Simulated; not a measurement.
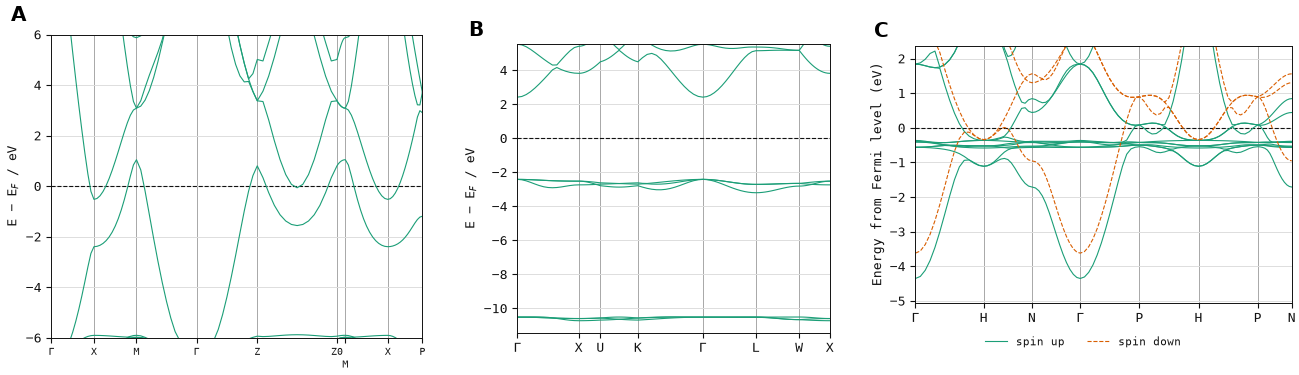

Three computed band structures (energies from the Fermi level, put mid-gap where there is a gap).

### Match each plot to its system.
1. RbCl, space group Fm-3m, 2 atoms in the cell; PBE, the program
2. Eu, space group Im-3m, 1 atom in the cell; PBE, the program
3. Hg, space group I4/mmm (No. 139), 1 atom in the cell; r2SCAN, the program

A is 3 (Hg: metal, path Γ–X–M–Γ–Z–Z0–M–X–P); B is 1 (RbCl: gap 4.8 eV, path Γ–X–U–K–Γ–L–W–X); C is 2 (Eu: metal, path Γ–H–N–Γ–P–H–P–N).

Cost: 3 timed runs behind this took 12 to 41 s of wall time each, on one thread of Arm Neoverse V1 or Arm Neoverse V2. The hosts were shared with other jobs. The program was a development build.
